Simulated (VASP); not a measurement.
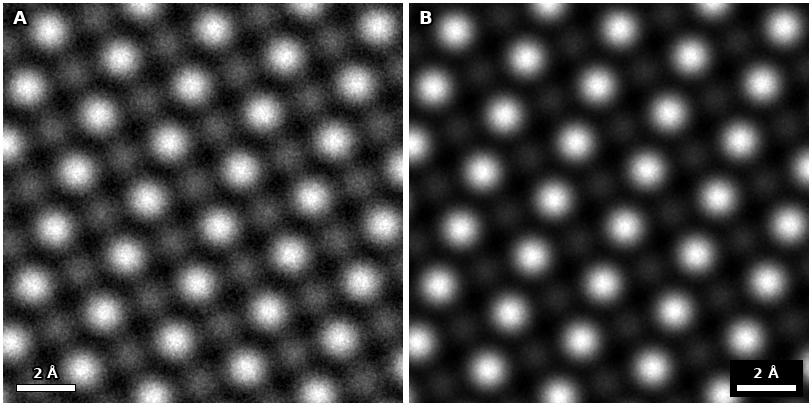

Two simulated images of the same area of LiO (P4/mmm, No. 123) along [100], with a probe of 1.02 Å. One is incoherent Z contrast (Z^1.7 per atom), the other the projected potential of neutral atoms blurred by the probe (iDPC-like, thin sample). Brightness is counted from the darkest point of the image. Shot noise was added. Atomic positions: a cell listed in the Materials Project, as set up for an electronic-structure calculation.

Which panel is which, and how can one tell?

Answer. B is the Z-contrast image and A the potential image. The columns of 1 Li per repeat reach about 16 % of the brightest peak (1 O) in B but about 34 % in A, mainly since the potential grows much more slowly with atomic number.

Run time: the PBE single point behind this (2 atoms in its input) took 16 s on one MPI rank of AMD EPYC 7R43 (Zen 3). The command was `mpirun -np 1 vasp_std > vasp.out`. The host was shared with other jobs, which can slow a run.
